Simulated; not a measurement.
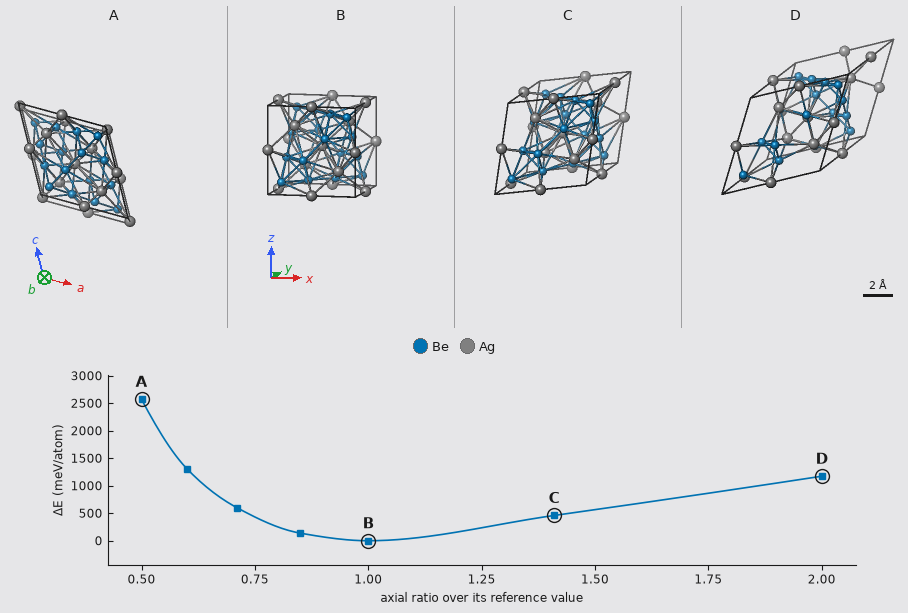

Energy scan for a crystal of Be2Ag (Fd-3m), in which the ratio of the cell's length along [111] to its lengths across, counted as 1 for the reference, is changed at fixed volume (a trigonal path), with the atoms kept at their fractional coordinates. x, y and z are the Cartesian axes of the input. The lettered frames are marked on the plot. Style: ball-and-stick. Shown: the conventional cell (4 times the calculation's cell), slightly off an axis. Lengths and directions refer to the drawn axes.

Theory: DFT PBEsol, scalar-relativistic, plane waves, PAW. Set-up: plane-wave cutoff 420 eV; k-point mesh 14 × 14 × 14; occupations gaussian; smearing width 0.15 eV; no spin polarisation. Energies (free energies at the smearing named) are counted from the relaxed crystal.

### Describe the profile.

The lowest computed point lies at the relative ratio 1.00 (0 meV/atom). The distortion takes the space group from Fd-3m to R-3m. At the relative ratio 2.00 the cell of the drawing goes a 6.340 → 7.117 Å, b 6.340 → 7.117 Å, c 6.340 → 7.117 Å, α 90.0° → 60.0°, β 90.0° → 60.0°, γ 90.0° → 60.0°.

The computed points:

```
axial ratio over its reference value  ΔE (meV/atom)
                                0.50           2572
                                0.60           1310
                                0.71            603
                                0.85            138
                                1.00              0
                                1.41            460
                                2.00           1173
```

Timing: 7 of the runs behind this (PBEsol single point; inputs of 6 atoms) took 7.4 to 28 s of wall time each (median 22 s), on one thread of Arm Neoverse V2. Launch command: `dft run input.yaml --threads 1 --pin off --max-ram 2560MiB --backend cpu --events-out ev --progress --plain --runs-dir out`. The hosts were shared, so the times are rough. The program was a development build.
